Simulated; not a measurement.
## SiC: geometry relaxation (part 2 of 3)

Continued. System: SiC (slab, 24 atoms in the cell). Method: DFT PBE+D3(BJ), scalar-relativistic, plane waves, PAW, no spin polarisation; cutoff 420 eV, 6×6×1 k-mesh, Gaussian smearing of 0.05 eV. The structure derives from an entry of the Crystallography Open Database. The input holds or restrains some coordinates. It belongs to a series of runs on one base structure; here: clean slab, lower half held.

Geometry of the input (Å; fractional positions):
```
6.1500  0.0000  0.0000
-3.0750  5.3261  0.0000
0.0000  0.0000  22.6491
C  0.5000  0.0000  0.3753
C  0.5000  0.5000  0.3753
C  0.0000  0.0000  0.3753
C  0.0000  0.5000  0.3753
Si 0.1667  0.8333  0.4030
Si 0.1667  0.3333  0.4030
Si 0.6667  0.8333  0.4030
Si 0.6667  0.3333  0.4030
C  0.6667  0.8333  0.4861
C  0.6667  0.3333  0.4861
C  0.1667  0.8333  0.4861
C  0.1667  0.3333  0.4861
Si 0.3333  0.6667  0.5139
Si 0.3333  0.1667  0.5139
Si 0.8333  0.6667  0.5139
Si 0.8333  0.1667  0.5139
C  0.8333  0.6667  0.5970
C  0.8333  0.1667  0.5970
C  0.3333  0.6667  0.5970
C  0.3333  0.1667  0.5970
Si 0.5000  0.5000  0.6247
Si 0.5000  0.0000  0.6247
Si 0.0000  0.5000  0.6247
Si 0.0000  0.0000  0.6247
```

What the program printed, continued
```
SCF iter   1: F=—  HF=-10635.493970 eV  |F-HF|=—  |Δ(HF+E_count)|=         —  Δρ=3.05e-3  dr2=6.94e-1  ethr=7.94e-4  p=0.443 e·Å  D=1.08e-1 V/Å  ΔV_dip=-2.45 eV  dr2_dipole=2.99e-1  V_vac-E_F(+/−)=4.12/6.57 eV  ⟨swp⟩=1.0  Hψ=1285  notcnv=0  defer=125
efield: sawtooth ramp at fractional position 0.9800 (handed on by an earlier solve), width 0.0400; the density the first Hamiltonian is built on has a dipole p = 0.443 e·Å; the dipole correction subtracts the counter field D = 1.08e-1 V/Å, which shifts the + side's vacuum level by -2.45 eV against the − side's; the planar-averaged density in the ramp window peaks in size at 1.4e-7 e/Å³
preconditioner: auto → LDOS  [insulator: Δε(μ)=0.128 eV  Ē_g=10.566 eV  σ=0.050 eV  W_gap=0.89  n_scr=78 (ndim 8)  ℏωp=13.4 eV  f_vac=0.581  D(μ)=4.22/eV (n_scr^D=6)  ε∞_Penn≈2.6  β→1.0]
SCF iter   2: F=—  HF=-10635.768447 eV  |F-HF|=—  |Δ(HF+E_count)|=   2.74e-1  Δρ=1.39e-2  dr2=2.35e1  ethr=7.23e-4  p=0.540 e·Å  D=1.32e-1 V/Å  ΔV_dip=-2.98 eV  dr2_dipole=1.11e1  V_vac-E_F(+/−)=3.69/6.67 eV  ⟨swp⟩=2.9  Hψ=631  notcnv=0  defer=125  recentre
SCF iter   3: F=—  HF=-10635.487141 eV  |F-HF|=—  |Δ(HF+E_count)|=   2.81e-1  Δρ=2.97e-3  dr2=9.25e-1  ethr=7.23e-4  p=0.439 e·Å  D=1.07e-1 V/Å  ΔV_dip=-2.43 eV  dr2_dipole=4.19e-1  V_vac-E_F(+/−)=4.13/6.56 eV  ⟨swp⟩=2.6  Hψ=651  notcnv=0  defer=111
SCF iter   4: F=—  HF=-10635.475208 eV  |F-HF|=—  |Δ(HF+E_count)|=   1.19e-2  Δρ=1.02e-3  dr2=1.63e-2  ethr=7.23e-4  p=0.453 e·Å  D=1.10e-1 V/Å  ΔV_dip=-2.50 eV  dr2_dipole=4.26e-3  V_vac-E_F(+/−)=4.08/6.58 eV  ⟨swp⟩=1.0  Hψ=423  notcnv=0  defer=111
SCF iter   5: F=—  HF=-10635.471964 eV  |F-HF|=—  |Δ(HF+E_count)|=   3.24e-3  Δρ=2.74e-4  dr2=2.23e-3  ethr=1.69e-5  p=0.449 e·Å  D=1.09e-1 V/Å  ΔV_dip=-2.48 eV  dr2_dipole=9.36e-4  V_vac-E_F(+/−)=4.10/6.58 eV  ⟨swp⟩=2.0  Hψ=717  notcnv=0  defer=111
SCF iter   6: F=—  HF=-10635.472088 eV  |F-HF|=—  |Δ(HF+E_count)|=   1.23e-4  Δρ=1.20e-4  dr2=6.19e-4  ethr=2.33e-6  p=0.449 e·Å  D=1.10e-1 V/Å  ΔV_dip=-2.48 eV  dr2_dipole=2.49e-4  V_vac-E_F(+/−)=4.09/6.58 eV  ⟨swp⟩=1.7  Hψ=547  notcnv=0  defer=111
SCF iter   7: F=—  HF=-10635.472114 eV  |F-HF|=—  |Δ(HF+E_count)|=   2.68e-5  Δρ=6.35e-5  dr2=3.39e-4  ethr=6.44e-7  p=0.450 e·Å  D=1.10e-1 V/Å  ΔV_dip=-2.49 eV  dr2_dipole=1.43e-4  V_vac-E_F(+/−)=4.09/6.58 eV  ⟨swp⟩=1.3  Hψ=428  notcnv=0  defer=111
SCF iter   8: F=—  HF=-10635.472113 eV  |F-HF|=—  |Δ(HF+E_count)|=   1.18e-6  Δρ=2.68e-5  dr2=4.49e-5  ethr=3.53e-7  p=0.450 e·Å  D=1.10e-1 V/Å  ΔV_dip=-2.49 eV  dr2_dipole=1.68e-5  V_vac-E_F(+/−)=4.09/6.58 eV  ⟨swp⟩=1.0  Hψ=393  notcnv=0  defer=111
SCF iter   9: F=—  HF=-10635.472115 eV  |F-HF|=—  |Δ(HF+E_count)|=   1.62e-6  Δρ=1.26e-5  dr2=4.84e-6  ethr=4.68e-8  p=0.450 e·Å  D=1.10e-1 V/Å  ΔV_dip=-2.48 eV  dr2_dipole=5.03e-7  V_vac-E_F(+/−)=4.09/6.58 eV  ⟨swp⟩=2.0  Hψ=608  notcnv=0  defer=111
SCF iter  10: F=-10635.472114 eV  HF=-10635.472114 eV  |F-HF|=3.27e-7  |Δ(HF+E_count)|=   7.31e-7  Δρ=3.38e-6  dr2=3.31e-7  ethr=2.39e-9  p=0.450 e·Å  D=1.10e-1 V/Å  ΔV_dip=-2.48 eV  dr2_dipole=4.92e-8  V_vac-E_F(+/−)=4.09/6.58 eV  ⟨swp⟩=28.4  Hψ=5989  notcnv=0
SCF 4 converged in 10 iterations: F = -10635.472114 eV  dr2 = 3.31e-7
  greatest PAW one-centre occupation: 0.665 electrons in one spin orbital (limit 2), on the C atom at site 3 (counted from 0), in its partial waves of l = 0
relax step   4: F+E_penalty+E_count = -10635.47211388 eV  Δ(F+E_penalty+E_count) = -2.310e-2 eV  max|allowed force component| = 3.680e-2 eV/Å  Δτ_max = 0.0413 Å  (10 SCF iters, dr2 threshold 2.29e-6 eV, accepted)
SCF iter   1: F=—  HF=-10635.473254 eV  |F-HF|=—  |Δ(HF+E_count)|=         —  Δρ=7.69e-4  dr2=6.93e-2  ethr=1.67e-4  p=0.450 e·Å  D=1.10e-1 V/Å  ΔV_dip=-2.48 eV  dr2_dipole=3.16e-2  V_vac-E_F(+/−)=4.09/6.58 eV  ⟨swp⟩=2.0  Hψ=671  notcnv=0  defer=124
efield: sawtooth ramp at fractional position 0.9800 (handed on by an earlier solve), width 0.0400; the density the first Hamiltonian is built on has a dipole p = 0.450 e·Å; the dipole correction subtracts the counter field D = 1.10e-1 V/Å, which shifts the + side's vacuum level by -2.48 eV against the − side's; the planar-averaged density in the ramp window peaks in size at 1.1e-7 e/Å³
preconditioner: auto → LDOS  [insulator: Δε(μ)=0.122 eV  Ē_g=10.551 eV  σ=0.050 eV  W_gap=0.86  n_scr=78 (ndim 8)  ℏωp=13.4 eV  f_vac=0.581  D(μ)=4.27/eV (n_scr^D=6)  ε∞_Penn≈2.6  β→1.0]
SCF iter   2: F=—  HF=-10635.505359 eV  |F-HF|=—  |Δ(HF+E_count)|=   3.21e-2  Δρ=5.06e-3  dr2=3.05e0  ethr=7.22e-5  p=0.482 e·Å  D=1.17e-1 V/Å  ΔV_dip=-2.66 eV  dr2_dipole=1.41e0  V_vac-E_F(+/−)=3.96/6.62 eV  ⟨swp⟩=1.0  Hψ=581  notcnv=0  defer=125  recentre
SCF iter   3: F=—  HF=-10635.472796 eV  |F-HF|=—  |Δ(HF+E_count)|=   3.26e-2  Δρ=2.80e-4  dr2=8.72e-3  ethr=7.22e-5  p=0.452 e·Å  D=1.10e-1 V/Å  ΔV_dip=-2.50 eV  dr2_dipole=4.05e-3  V_vac-E_F(+/−)=4.08/6.58 eV  ⟨swp⟩=1.7  Hψ=388  notcnv=0  defer=125
SCF iter   4: F=—  HF=-10635.472710 eV  |F-HF|=—  |Δ(HF+E_count)|=   8.65e-5  Δρ=5.74e-5  dr2=7.50e-5  ethr=9.09e-6  p=0.453 e·Å  D=1.11e-1 V/Å  ΔV_dip=-2.50 eV  dr2_dipole=2.84e-5  V_vac-E_F(+/−)=4.08/6.58 eV  ⟨swp⟩=1.4  Hψ=384  notcnv=0  defer=125
SCF iter   5: F=—  HF=-10635.472659 eV  |F-HF|=—  |Δ(HF+E_count)|=   5.12e-5  Δρ=2.17e-5  dr2=1.04e-5  ethr=7.82e-8  p=0.453 e·Å  D=1.10e-1 V/Å  ΔV_dip=-2.50 eV  dr2_dipole=4.23e-6  V_vac-E_F(+/−)=4.08/6.58 eV  ⟨swp⟩=3.1  Hψ=980  notcnv=0  defer=125
SCF iter   6: F=—  HF=-10635.472659 eV  |F-HF|=—  |Δ(HF+E_count)|=   7.96e-7  Δρ=6.64e-6  dr2=2.26e-7  ethr=1.09e-8  p=0.453 e·Å  D=1.11e-1 V/Å  ΔV_dip=-2.50 eV  dr2_dipole=1.69e-8  V_vac-E_F(+/−)=4.08/6.58 eV  ⟨swp⟩=1.3  Hψ=400  notcnv=0  defer=125
iter 7 did not close the SCF: its close was put off until two iterations running show no level that it waits for move by more than its bar (scf_convergence_deferred on its scf_iter line)
SCF iter   7: F=-10635.472660 eV  HF=-10635.472660 eV  |F-HF|=5.47e-8  |Δ(HF+E_count)|=   2.85e-7  Δρ=2.20e-6  dr2=7.95e-8  ethr=1.04e-10  p=0.453 e·Å  D=1.11e-1 V/Å  ΔV_dip=-2.50 eV  dr2_dipole=3.28e-8  V_vac-E_F(+/−)=4.08/6.58 eV  ⟨swp⟩=21.9  Hψ=5222  notcnv=0
iter 8 did not close the SCF: its close was put off until two iterations running show no level that it waits for move by more than its bar (scf_convergence_deferred on its scf_iter line)
SCF iter   8: F=-10635.472660 eV  HF=-10635.472660 eV  |F-HF|=6.50e-8  |Δ(HF+E_count)|=   3.49e-8  Δρ=7.62e-7  dr2=4.92e-8  ethr=8.29e-11  p=0.453 e·Å  D=1.11e-1 V/Å  ΔV_dip=-2.50 eV  dr2_dipole=2.18e-8  V_vac-E_F(+/−)=4.08/6.58 eV  ⟨swp⟩=13.4  Hψ=3973  notcnv=0
SCF iter   9: F=-10635.472660 eV  HF=-10635.472660 eV  |F-HF|=3.33e-10  |Δ(HF+E_count)|=   1.66e-9  Δρ=2.10e-7  dr2=1.23e-9  ethr=5.12e-11  p=0.453 e·Å  D=1.11e-1 V/Å  ΔV_dip=-2.50 eV  dr2_dipole=7.34e-12  V_vac-E_F(+/−)=4.08/6.58 eV  ⟨swp⟩=9.7  Hψ=3406  notcnv=0
SCF 5 converged in 9 iterations: F = -10635.472660 eV  dr2 = 1.23e-9
relax step   5: F+E_penalty+E_count = -10635.47265964 eV  Δ(F+E_penalty+E_count) = -5.458e-4 eV  max|allowed force component| = 3.700e-3 eV/Å  Δτ_max = 0.0070 Å  (9 SCF iters, accepted)
```

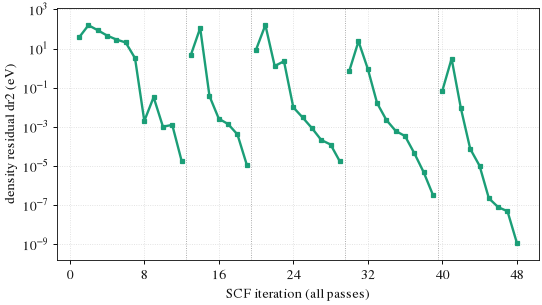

*Convergence of the self-consistent field: density residual dr2 against the SCF iteration. The dotted lines part the SCF passes of the relaxation: geometry steps, rejected trials and re-solves on a re-selected basis.*

The 5 passes take 7 to 12 iterations each, 48 in all.

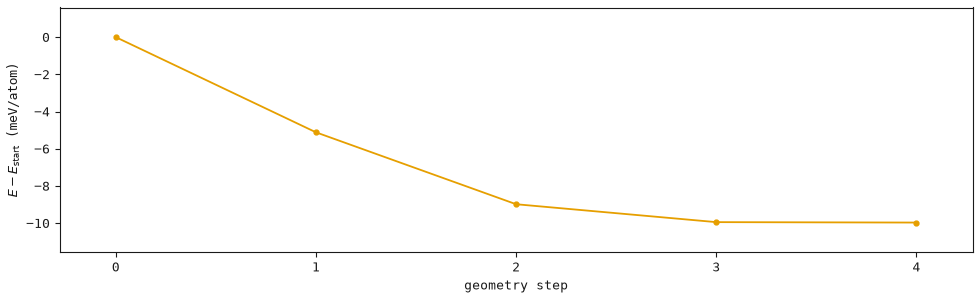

*Progress of the restrained relaxation, step by step (the first geometry is step 0 here and step 1 in the log).*

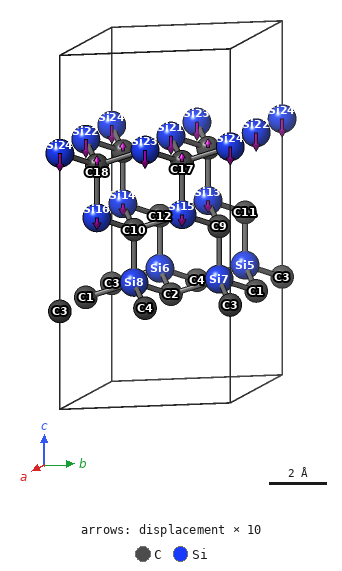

*The starting structure with the displacements as pink arrows, magnified 10 times (ball-and-stick view of the cell of the calculation, with the vacuum cut short, seen slightly off an axis).*

Over 4 geometry steps the energy falls by 10.0 meV per atom. The largest force component left free by the constraints goes from 1.2 to 0.0037 eV/Å. The largest moves, 0.069 Å, are those of Si21, Si22, Si23 and Si24. Largest moves by element: Si 0.069 Å, C 0.036 Å. The lattice vectors keep their values. Distances before and after: Si13–C19 1.883 → 1.964 Å, C17–Si21 1.883 → 1.851 Å, C10–Si14 1.883 → 1.868 Å. Among the angles that change: Si16–C18–Si22 109.5° → 106.4°, C17–Si23–C18 109.5° → 112.3°, Si22–C18–Si23 109.5° → 112.3°. (Atoms are counted from 1 in the order of the input.)

```
WARN: The output density's exchange-correlation potential varies sharply where the density is thin. Do not read a vacuum level from v_tot or v_xc, or from such a field of the output density. On a cell that repeats whose density bears no net charge and no dipole along the vacuum's axis use v_es (v_loc + v_h of the components); under efield.dipole_correction with no amplitude use v_es + v_field, which holds any external_charges[].barrier, or the levels of the report's work_function block, which leave it out; under a non-zero efield.amplitude the vacuum is tilted and has no level; on a cell that repeats and bears such a dipole with no correction it is tilted too, and efield.dipole_correction with no amplitude gives each side of its ramp a level where efield: is served; in a cell that repeats whose density bears a net charge (total_charge, or a fill off its count) it is curved and has none; of a slab under crystal.periodic whose density bears no net charge use v_es, which has a level on each side, short of where the two are joined; of another it falls or rises all the way out and has none; of a slab beside external_charges read slab_vacuum_level instead, which it has where they leave it neutral. The grid or the basis barely resolves most such structure, and the values can differ between equally converged runs; as a rule a tighter scf.convergence.dr2_threshold does not remove it. Where the density itself ripples (under the LDA too) a higher basis.ecutwfc lessens it. The files hold the spikes' plane waves up to the density's cutoff. Files: v_tot_of_output_density and the like, and their columns of v_z.tsv (output.write_potential); v_xc_of_output_density and the like, and their columns of v_comp_z.tsv (output.write_potential_components). Measured: with its Gaussian average of σ = 0.25 Å subtracted twice, the exchange-correlation potential is over 0.1 eV at 106 of the grid points where the equally averaged density (valence and model cores) is under 1e-3 e/Å³, and 0.431 eV at the most among them, at an averaged density of 1.6e-7 e/Å³. The input density's (outcome.potential() and, of a run that writes arrays, v_tot and v_xc) is over 0.1 eV, so measured, at 72 points of its own thin density, 0.241 eV at the most. See output.write_potential in the manual, Limitations
SCF converged after 9 iterations
Free energy (F): -10635.472660 eV
Harris-Foulkes:  -10635.472660 eV  (|F-HF|=3.33e-10)
Internal energy: -10635.467302 eV  (E = F + TS)
E sigma→0 (E₀):  -10635.469981 eV
Entropy (-TS):   -0.005358 eV (-0.223 meV/atom)
Fermi energy:    -0.056261 eV
Dipole field:    D = 0.110513 V/Å  (p = 0.453091 e·Å, saw-weighted, corrected)
Work function:   Φ+ = 4.0778 eV   Φ− = 6.5808 eV
Levels:          The Fermi level and band energies are counted from a zero that moves with the ramp; work functions are not
--- Per-component energies (eV) ---
  E_band       = -633.353170
  E_kinetic    = 1597.439000
  E_local      = -45114.541199  (includes V_loc(G=0)·N_el)
  E_nonlocal   = 628.878935
  E_hartree    = 21827.335041
  E_xc         = -1252.266126
  E_vxc        = -1293.381930  (∫ρ·V_xc dr)
  E_paw        = -7341.913957  (= ΣΔE_a)
  E_vpaw       = -106.612556  (= ΣTr[D̂ρ^β])
  E_aug_tail   = 0.000158  (compensation charges beyond the density's cutoff)
  E_efield     = 0.025036  (sawtooth field / dipole correction)
  E_vefield    = 0.189513  (∫n·V_field dr)
  E_ewald      = 19025.112439
  E_disp       = -5.536630  (pairwise vdW)
  E_smearing   = -0.005358  (= −TS)
  E_closure    = 0.000000  (closes the sum)
  Σ components = -10635.472660   (vs F -10635.472660, Δ=0.00e0)
--- Forces (eV/Å), atoms counted from 1 ---
  atom   1  C      0.00000000     0.00000000     2.44744990
  atom   2  C      0.00000000     0.00000000     2.44744990
  atom   3  C      0.00000000     0.00000000     2.44744990
  atom   4  C      0.00000000     0.00000000     2.44744990
  atom   5  Si    -0.00000000    -0.00000000    -3.46595103
  atom   6  Si    -0.00000000    -0.00000000    -3.46595103
  atom   7  Si    -0.00000000    -0.00000000    -3.46595103
  atom   8  Si    -0.00000000    -0.00000000    -3.46595103
  atom   9  C      0.00000000     0.00000000     1.02008693
  atom  10  C      0.00000000    -0.00000000     1.02008693
  atom  11  C      0.00000000    -0.00000000     1.02008693
  atom  12  C      0.00000000    -0.00000000     1.02008693
  atom  13  Si     0.00000000     0.00000000    -0.00142286
  atom  14  Si    -0.00000000     0.00000000    -0.00142286
  atom  15  Si     0.00000000     0.00000000    -0.00142286
  atom  16  Si    -0.00000000     0.00000000    -0.00142286
  atom  17  C      0.00000000    -0.00000000     0.00353575
  atom  18  C      0.00000000    -0.00000000     0.00353575
  atom  19  C      0.00000000    -0.00000000     0.00353575
  atom  20  C     -0.00000000    -0.00000000     0.00353575
  atom  21  Si    -0.00000000     0.00000000    -0.00370038
  atom  22  Si     0.00000000     0.00000000    -0.00370038
  atom  23  Si    -0.00000000     0.00000000    -0.00370038
  atom  24  Si    -0.00000000     0.00000000    -0.00370038
  max |Σ_I F_I| component: 6.71e-6 eV/Å
--- Band table (eV; the first three rows and the last of 7) ---
  k-point 0: bands = ["-16.4751", "-15.0564", "-13.2632", "-13.2632", "-13.2632", "-12.8092", "-12.5003", "-12.5003", "-12.5003", "-10.3696", "-10.3696", "-10.3696", "-9.6822", "-9.6822", "-9.6822", "-8.6676", "-8.6676", "-8.6676", "-8.3817", "-7.3088", "-7.3088", "-7.3088", "-5.1097", "-4.8889", "-4.8889", "-4.8889", "-4.5480", "-4.5480", "-4.5480", "-3.9223", "-3.9223", "-3.9223", "-3.5024", "-3.5024", "-3.5024", "-2.7397", "-2.7397", "-1.9472", "-1.9472", "-1.4967", "-1.4967", "-1.4967", "-1.0988", "-0.3893", "-0.3893", "-0.3893", "-0.1399", "-0.1399", "-0.1399", "0.0364", "0.0364", "0.3504", "1.4194", "1.4194", "1.4194", "2.8775", "2.8775", "2.8775", "3.8197", "3.9569", "3.9569", "3.9569", "4.1867", "4.9657", "5.3035", "5.3155", "5.3155", "5.3155", "5.9345", "5.9345", "6.1166", "6.1741"]
  k-point 1: bands = ["-16.3561", "-14.9423", "-13.7996", "-13.3604", "-13.3604", "-12.7095", "-12.6950", "-12.4778", "-12.4778", "-10.5354", "-10.3441", "-10.3441", "-9.4778", "-9.4778", "-9.2490", "-8.5922", "-8.5922", "-8.4043", "-8.2837", "-7.0707", "-7.0707", "-6.7153", "-5.2463", "-5.1695", "-5.1695", "-5.0536", "-4.8243", "-4.8243", "-4.4585", "-4.1065", "-4.1065", "-3.6697", "-3.6379", "-3.6379", "-3.4191", "-3.3026", "-2.9149", "-2.5298", "-2.0774", "-1.9250", "-1.9250", "-1.4146", "-0.9979", "-0.5840", "-0.4864", "-0.3925", "-0.3925", "-0.0938", "0.0241", "0.0241", "0.1695", "0.4073", "1.5038", "1.9027", "1.9027", "3.0072", "3.3722", "3.3722", "3.9624", "4.1746", "4.2188", "4.2188", "4.3760", "5.1941", "5.2097", "5.4081", "5.5388", "5.5388", "5.7028", "6.0201", "6.2309", "6.2563"]
```

A run of the PBE+D3(BJ) relaxation behind this (24 atoms in its input) took 62 s on 4 threads of Intel Xeon Platinum 8488C (Sapphire Rapids), with a peak memory of 1.6 GiB. Launch command: `dft run input.yaml --threads 4 --pin off --max-ram 10240MiB --backend cpu --events-out ev --progress --plain --runs-dir out`. The host was shared with other jobs. The program was a development build.
